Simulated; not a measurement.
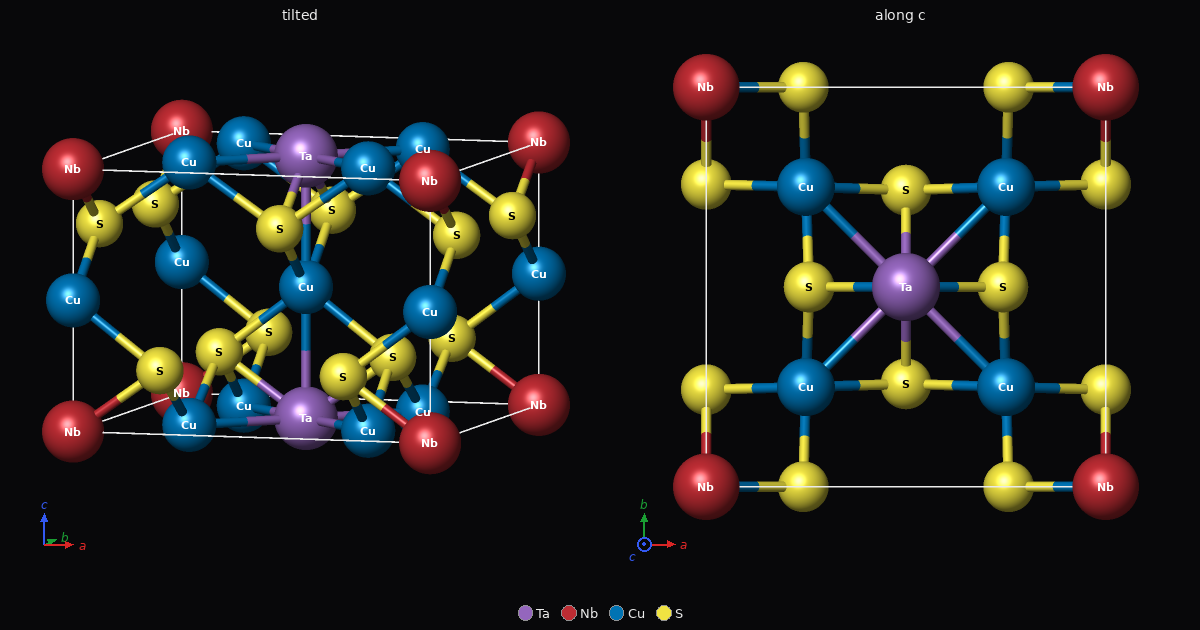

Crystal structure, ball-and-stick style, seen slightly off an axis and along the c axis. The conventional unit cell is outlined; an atom on or near a face, edge or corner is repeated at each equivalent position.

TaNbCu₆S₈, space group P-4m2 (No. 115), a = 7.763 Å, b = 7.763 Å, c = 5.489 Å, α = 90.00°, β = 90.00°, γ = 90.00°. The initial geometry was a structure listed in the Materials Project. Earlier steps of the study may have refined or changed the cell and positions. It was run through an electronic-structure code as a DFT input.

This one geometry was computed with an electronic-structure code (DFT, plane waves, PAW) at five levels of theory: r2SCAN, PBE0, PBE with spin-orbit coupling, HSE06 and PBE. It was relaxed beforehand with r2SCAN.

Which level gives the highest pressure at this volume, and what does that say about its equilibrium volume?

Highest: PBE with spin-orbit coupling (2.0 GPa) and PBE (2.0 GPa), which points to the largest equilibrium volume. Lowest, with the smallest volume: r2SCAN (0.0 GPa). Levels within 0.5 GPa of each other can't be told apart.

How does the band gap change with the level of theory?

PBE with spin-orbit coupling: a gap of 1.68 eV, indirect; PBE: a gap of 1.72 eV, indirect; r2SCAN: a gap of 1.87 eV, indirect; HSE06: a gap of 2.69 eV, indirect; PBE0: a gap of 3.41 eV, indirect.

Collect the results in a table.

| level | cutoff (eV) | k-mesh of the run's cell | gap (eV) | pressure (GPa) |
| --- | --- | --- | --- | --- |
| r2SCAN | 500 | 4×4×6 | 1.87 | 0.0 |
| PBE0 | 420 | 2×2×4 | 3.41 | 0.9 |
| PBE with spin-orbit coupling | 420 | 4×4×6 | 1.68 | 2.0 |
| HSE06 | 420 | 2×2×4 | 2.69 | 1.0 |
| PBE | 420 | 4×4×6 | 1.72 | 2.0 |

Gaps are taken on the k-mesh or band path of each run.

Run times: 5 timed runs behind this (inputs of 16 atoms) needed 25 s to 3.7 min of wall time each (median 79 s), on one NVIDIA H100 GPU, with 2 threads of AMD EPYC 7R13 (Zen 3). Among them: PBE band structure, 25 s; r2SCAN single point, 27 s; HSE06 single point, 3.2 min; PBE0 single point, 3.7 min. This isn't a like-for-like benchmark. The hosts were shared, and the program was a development build.
